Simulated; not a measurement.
System: zincblende CuI, space group F-43m (No. 216), 2 atoms in the primitive cell.

```cif
data_structure
_symmetry_space_group_name_H-M 'F-43m'
_symmetry_Int_Tables_number 216
_cell_length_a 6.0630
_cell_length_b 6.0630
_cell_length_c 6.0630
_cell_angle_alpha 90.000
_cell_angle_beta 90.000
_cell_angle_gamma 90.000
_cell_volume 222.88
loop_
_atom_site_label
_atom_site_type_symbol
_atom_site_symmetry_multiplicity
_atom_site_Wyckoff_symbol
_atom_site_fract_x
_atom_site_fract_y
_atom_site_fract_z
_atom_site_occupancy
I1 I 4 a 0.00000 0.00000 0.00000 1
Cu1 Cu 4 c 0.25000 0.25000 0.25000 1
```

Level of theory: PBEsol, all-electron LAPW, inner shells corrected to Dirac's equation, no spin polarisation, no spin-orbit coupling, 8×8×8 k mesh.

Predict the main features of the band structure and density of states. The path is Γ–X–W–K–Γ–L–U–W.

A semiconductor. The gap along this path is 1.01 eV and direct: both edges lie at Γ. Three bands meet at the valence-band top at Γ: it is triply degenerate (spin aside). The top valence band spans 1.5 eV and the lowest conduction band 3.5 eV. The direct gaps are 4.27 eV at K, 1.01 eV at Γ and 4.11 eV at X.

Spin-orbit coupling is left out, which matters for I. LDA, GGA and most meta-GGA functionals understate gaps.

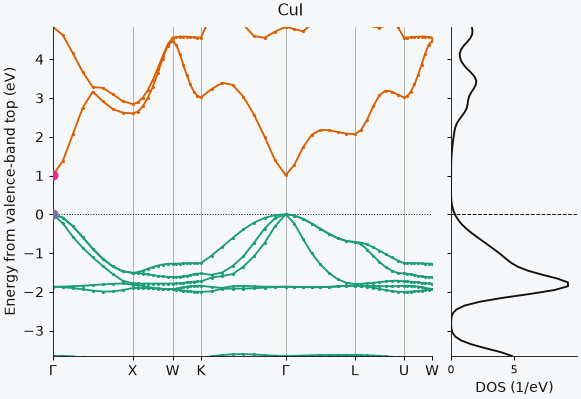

Band structure and density of states. Energies are counted from the top of the valence band. The path runs straight from each named point to the next. The DOS curve is built from the levels of the k mesh with Gaussians 0.55 eV wide, which also blur the band edges; ripples of that width can come from the mesh.

Cost: the PBEsol band structure behind this (2 atoms in its input) took 31 s of wall time on one thread of Arm Neoverse V1, with a peak memory of 0.31 GiB. Command: `dft run input.yaml --threads 1 --pin off --max-ram 3072MiB --backend cpu --events-out ev --progress --plain --runs-dir out`. The host was shared, and the program was a development build.
